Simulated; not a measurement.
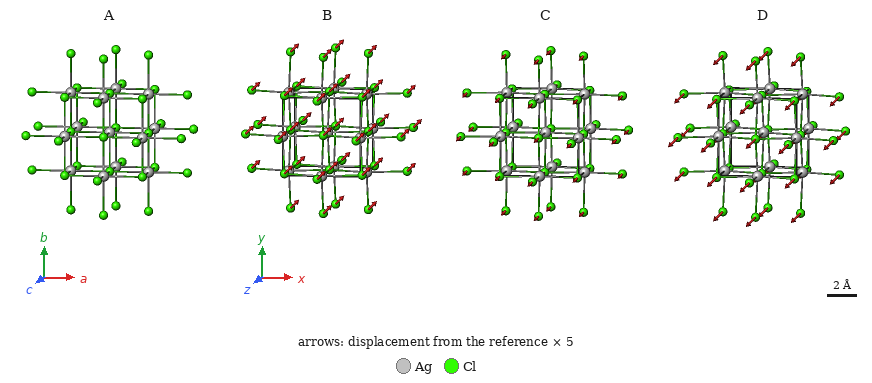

A scan of a crystal of AgCl (Fm-3m): the whole Cl sublattice is shifted rigidly, along Cartesian [1 1 0], all else fixed. The picture is a ball-and-stick view of the conventional cell (4 times the calculation's cell), seen along the c axis, with a slight tilt. Red arrows: displacements from the reference. Lengths and directions refer to the drawn axes.

Method: DFT PBE, scalar-relativistic, plane waves, PAW. (plane-wave cutoff 420 eV; k-point mesh 8 × 8 × 8; occupations gaussian; smearing width 0.05 eV; no spin polarisation). Energies (free energies at the smearing named) are counted from the cell as listed in its source, which wasn't relaxed.

**Order these geometries by energy, lowest first.**

Lowest first: A (the displacement 0.00 Å, 0.0 meV/cell), C (the displacement −0.10 Å, 5.8 meV/cell), B (the displacement 0.175 Å, 18.0 meV/cell), D (the displacement −0.20 Å, 23.7 meV/cell). Over the whole scan: of the computed points the lowest is at the displacement 0.00 Å, 0.0 meV/cell. The end points stand at 23.7 meV/cell (−0.20 Å) and 23.7 meV/cell (0.20 Å). A fit over the points gives a curvature at zero of about 1.1 eV/Å² per cell. The well is symmetric. At the highest point the shortest interatomic distance is 2.64 Å, against 2.77 Å in the reference. The distortion takes the space group from Fm-3m to Imm2.

Cost: 9 of the runs behind this (PBE single point; inputs of 2 atoms) needed 2.8 to 13 s of wall time each (median 9.6 s), on one thread of Arm Neoverse N1. Launch command: `dft run input.yaml --threads 1 --pin off --max-ram 2560MiB --backend cpu --events-out ev --progress --plain --runs-dir out`. The hosts were shared, so the times are rough. The program was a development build.
